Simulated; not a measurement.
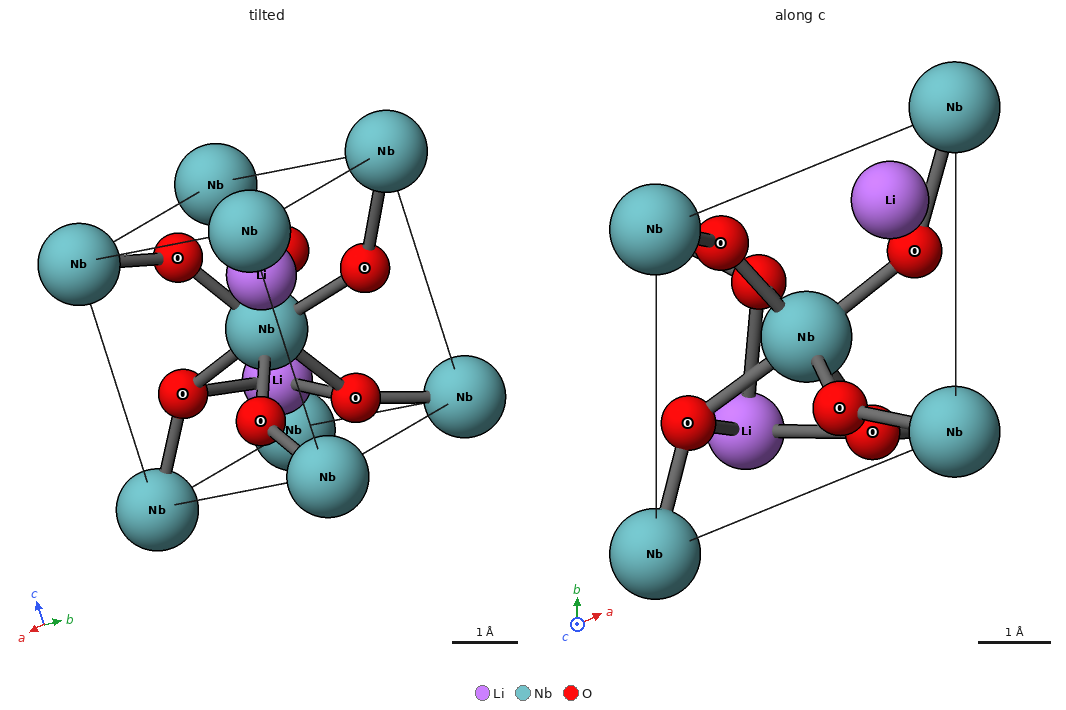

A ball-and-stick rendering, viewed slightly off an axis and along the c axis. The wireframe shows the simulation cell.

Input for the calculation:
```yaml
crystal:
  lattice:
    - [2.4839508031, 1.4848392494, 4.6394767723]
    - [-2.5858945287, 1.4521895954, 4.7065635253]
    - [-0.0792472926, -3.0453499992, 4.7077532866]
  atoms:
    - { symbol: Li, position: [0.2984156851, 0.269323181, 0.2584231398] }
    - { symbol: Li, position: [0.780811659, 0.7988537204, 0.7721468653] }
    - { symbol: Nb, position: [-0.003771236, 0.0033255971, -0.0072136117] }
    - { symbol: Nb, position: [0.5013909135, 0.4823742424, 0.5041459451] }
    - { symbol: O, position: [0.1076078656, 0.3646665912, 0.7112582047] }
    - { symbol: O, position: [0.7223115694, 0.1045047962, 0.3625040852] }
    - { symbol: O, position: [0.3424784018, 0.7110327683, 0.1403797945] }
    - { symbol: O, position: [0.2169724491, 0.8781949894, 0.6063632209] }
    - { symbol: O, position: [0.8627644839, 0.6118105851, 0.2284745496] }
    - { symbol: O, position: [0.6143582083, 0.2192535287, 0.8668578063] }
basis:
  ecutwfc: 420
kpoints:
  mp_grid: { grid: [6, 6, 6] }
hamiltonian:
  xc: pbe
scf:
  occupations: { method: gaussian, width: 0.05 }
output:
  forces: true
  stress: true
  eigenvalues: true
```
Run as:
```sh
dft run input.yaml --threads 2 --pin off --max-ram 5120MiB --backend cpu --events-out ev --progress --plain --runs-dir out
```

All computed values are from the program, DFT PBE, scalar-relativistic, plane waves, PAW. Settings: an energy cutoff of 420 eV, 6×6×6 k-mesh, Gaussian smearing of 0.05 eV, no spin polarisation.

> Metal or not?

A semiconductor at this level, with a gap of 2.86 eV on the k-mesh (the true edges may lie between mesh points, so the gap can be somewhat smaller).

> Which way would the volume go on relaxing?

The computed pressure is 0.9 GPa (compressed: it would expand). The stress isn't hydrostatic: its largest component is 5.6 GPa in size.

The model was built from a measured structure from the Crystallography Open Database. The cell was then strained or its atoms displaced on purpose. A calculation with the program used it as input.

At this level of theory the run's own cell isn't at rest (forces up to 2.0 eV/Å), so its distances can differ from those at equilibrium, the more so the softer the solid.

Run time: the PBE single point behind this (10 atoms in its input) took 48 s of wall time on 2 threads of Intel Xeon at 2.5 GHz (Skylake/Cascade Lake), with a peak memory of 0.66 GiB. The host was shared, and the program was a development build.
